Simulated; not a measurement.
**Energy of YRh2 along an even scaling of the cell**

System: YRh2 (Fd-3m, 6 atoms in the cell).
Method: DFT PBE, scalar-relativistic, plane waves, PAW, no spin polarisation.

The 7 runs differ only in the geometry, by an even scaling of the cell at fixed fractional positions. The structure derives from an entry of the Crystallography Open Database.

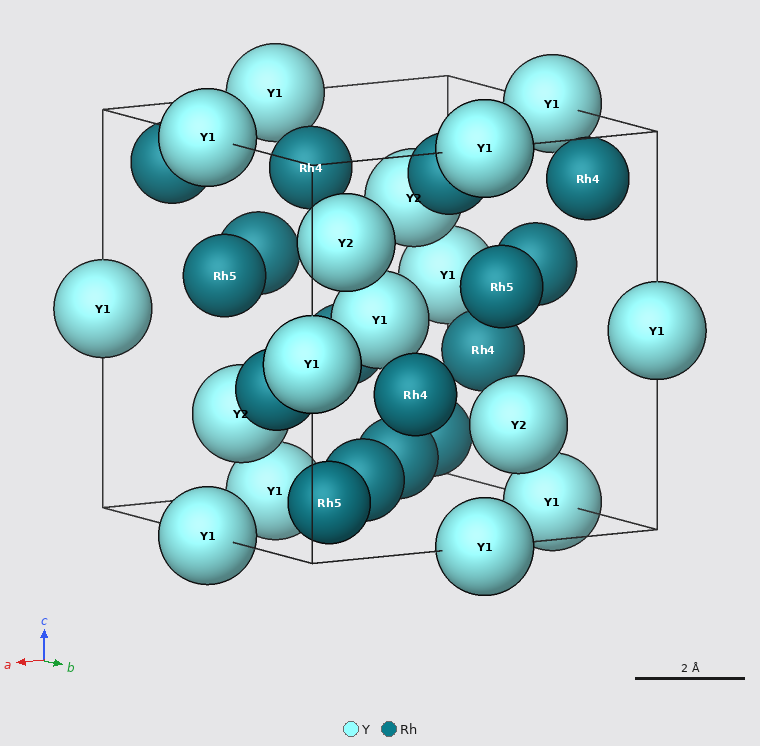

Figure 1. The structure of run 4 (spheres-only view of the cell 4 times as large as that of the calculation, set on its symmetry axes, seen at an oblique angle; atoms are numbered from 1 in the order of the input).

## Input of run 4
```yaml
crystal:
  lattice:
    - [0.0, 3.7350288993, 3.7350288993]
    - [3.7350288993, 0.0, 3.7350288993]
    - [3.7350288993, 3.7350288993, 0.0]
  atoms:
    - { symbol: "Y", position: [0.5, 0.5, 0.5] }
    - { symbol: "Y", position: [0.75, 0.75, 0.75] }
    - { symbol: Rh, position: [0.125, 0.125, 0.125] }
    - { symbol: Rh, position: [0.625, 0.125, 0.125] }
    - { symbol: Rh, position: [0.125, 0.125, 0.625] }
    - { symbol: Rh, position: [0.125, 0.625, 0.125] }
basis:
  ecutwfc: 420
kpoints:
  mp_grid: { grid: [8, 8, 8] }
hamiltonian:
  xc: pbe
scf:
  occupations: { method: gaussian, width: 0.1 }
output:
  forces: true
  stress: true
  eigenvalues: true
```

Run 5 differs from it as follows:
```diff
-    - [0.0, 3.7350288993, 3.7350288993]
-    - [3.7350288993, 0.0, 3.7350288993]
-    - [3.7350288993, 3.7350288993, 0.0]
+    - [0.0, 3.8105043634, 3.8105043634]
+    - [3.8105043634, 0.0, 3.8105043634]
+    - [3.8105043634, 3.8105043634, 0.0]
```

## Results, with one run withheld

| run | volume per atom (Å³) | free energy per atom, from the lowest run given (meV) | pressure (GPa) |
| --- | --- | --- | --- |
| 1 | 15.757 | 148.76 | 26.36 |
| 2 | 16.294 | 74.77 | 18.01 |
| 3 | 16.831 | 26.53 | 10.97 |
| 4 | 17.368 | 0.00 | 5.02 |
| 5 | 18.443 | ? | ? |
| 6 | 18.980 | 19.58 | −7.83 |
| 7 | 19.696 | 63.66 | −11.74 |

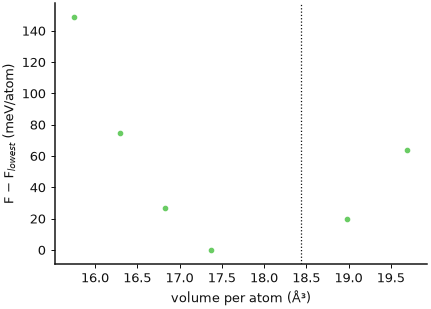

Figure 2. Free energy per atom of the runs given; the dotted line marks run 5.

Fit the runs given and predict run 5.

A cubic polynomial in V^(−2/3) (the Birch–Murnaghan form), fitted to the 6 runs given, misses them by at most 0.02 meV per atom. With x = V^(−2/3) − 0.14895 Å⁻², it reads F = −0.82114 + 5184.6 x + 9.2076e+05 x² + 1.893e+06 x³ (meV per atom). At run 5 it gives −0.84 meV per atom, and the run itself gives −0.83. The slope of the fit gives a pressure −dF/dV of −4.25 GPa there, and the run prints −4.25 GPa. The fit has its minimum at 17.905 Å³ per atom, where V d²F/dV² gives 154 GPa: the bulk modulus at this level, since symmetry fixes the shape and the positions.

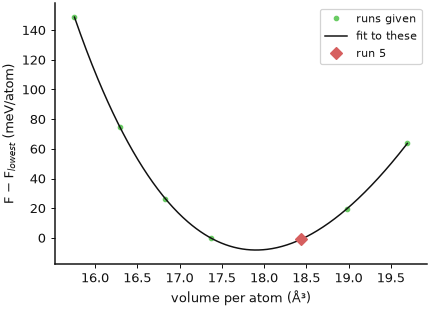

Figure 3. The fit and the withheld run.

## Output, shortened to warnings, some set-up lines, iterations and results (run 5)
```
Basis set: ecut = 420 eV, 2109 PW (Γ), exchange–correlation on 80×80×80 points (8 copies of the dense FFT grid, shifted against one another)
Symmetry: 48 space group operations
k-points: 29 of 512
Initial density: superposition of atomic densities (neutral atoms: chi_scale 0, normalization atom), corrected by the library's trained network
[...]
SCF iter   1: F=—  HF=-33313.267113 eV  |F-HF|=—  |Δ(HF+E_count)|=         —  Δρ=3.78e-3  dr2=3.25e-3  ethr=1.77e-3  ⟨swp⟩=5.0  Hψ=5045  notcnv=0
SCF iter   2: F=—  HF=-33313.270209 eV  |F-HF|=—  |Δ(HF+E_count)|=   3.10e-3  Δρ=1.97e-3  dr2=1.16e-3  ethr=3.61e-6  ⟨swp⟩=3.0  Hψ=3368  notcnv=0
SCF iter   3: F=—  HF=-33313.270235 eV  |F-HF|=—  |Δ(HF+E_count)|=   2.61e-5  Δρ=2.62e-4  dr2=5.58e-5  ethr=1.29e-6  ⟨swp⟩=2.4  Hψ=2367  notcnv=0
SCF iter   4: F=—  HF=-33313.270219 eV  |F-HF|=—  |Δ(HF+E_count)|=   1.57e-5  Δρ=8.41e-5  dr2=7.91e-6  ethr=6.20e-8  ⟨swp⟩=2.0  Hψ=2116  notcnv=0
SCF iter   5: F=—  HF=-33313.270218 eV  |F-HF|=—  |Δ(HF+E_count)|=   1.06e-6  Δρ=2.71e-5  dr2=1.15e-6  ethr=8.79e-9  ⟨swp⟩=2.0  Hψ=2125  notcnv=0
SCF iter   6: F=-33313.270218 eV  HF=-33313.270218 eV  |F-HF|=1.92e-8  |Δ(HF+E_count)|=   9.30e-8  Δρ=4.50e-6  dr2=2.79e-8  ethr=1.11e-10  ⟨swp⟩=6.1  Hψ=5830  notcnv=0
SCF 1 converged in 6 iterations: F = -33313.270218 eV  dr2 = 2.79e-8
SCF converged after 6 iterations
Free energy (F): -33313.270218 eV
Harris-Foulkes:  -33313.270218 eV  (|F-HF|=1.92e-8)
Internal energy: -33313.257901 eV  (E = F + TS)
E sigma→0 (E₀):  -33313.264059 eV
Entropy (-TS):   -0.012317 eV (-2.053 meV/atom)
Fermi energy:    16.567042 eV
--- Per-component energies (eV) ---
  E_band       = -778.296926
  E_kinetic    = 2903.124830
  E_local      = -9500.502797  (includes V_loc(G=0)·N_el)
  E_nonlocal   = 1520.532349
  E_hartree    = 3502.628216
  E_xc         = -1235.109739
  E_vxc        = -1513.354009  (∫ρ·V_xc dr)
  E_paw        = -19999.593551  (= ΣΔE_a)
  E_vpaw       = -1193.369268  (= ΣTr[D̂ρ^β])
  E_aug_tail   = 0.003570  (compensation charges beyond the density's cutoff)
  E_ewald      = -10504.340779
  E_smearing   = -0.012317  (= −TS)
  E_closure    = 0.000000  (closes the sum)
  Σ components = -33313.270218   (vs F -33313.270218, Δ=0.00e0)
--- Forces (eV/Å), atoms counted from 1 ---
  atom   1  Y      0.00000000     0.00000000    -0.00000000
  atom   2  Y      0.00000000    -0.00000000    -0.00000000
  atom   3  Rh     0.00000000    -0.00000000    -0.00000000
  atom   4  Rh     0.00000000    -0.00000000    -0.00000000
  atom   5  Rh     0.00000000    -0.00000000     0.00000000
  atom   6  Rh     0.00000000    -0.00000000    -0.00000000
  max |Σ_I F_I| component: 1.27e-17 eV/Å
--- Stress (GPa, compression-positive) ---
       -4.248316      -0.000000       0.000000
       -0.000000      -4.248316       0.000000
       -0.000000       0.000000      -4.248316
  P = ⅓ Tr σ = -4.2483 GPa (-42.483 kbar)
```

Cost: 7 timed runs behind this (PBE single point; inputs of 6 atoms) took 6.4 to 11 s of wall time each (median 9 s), on one thread (processor not recorded). The program was a development build.
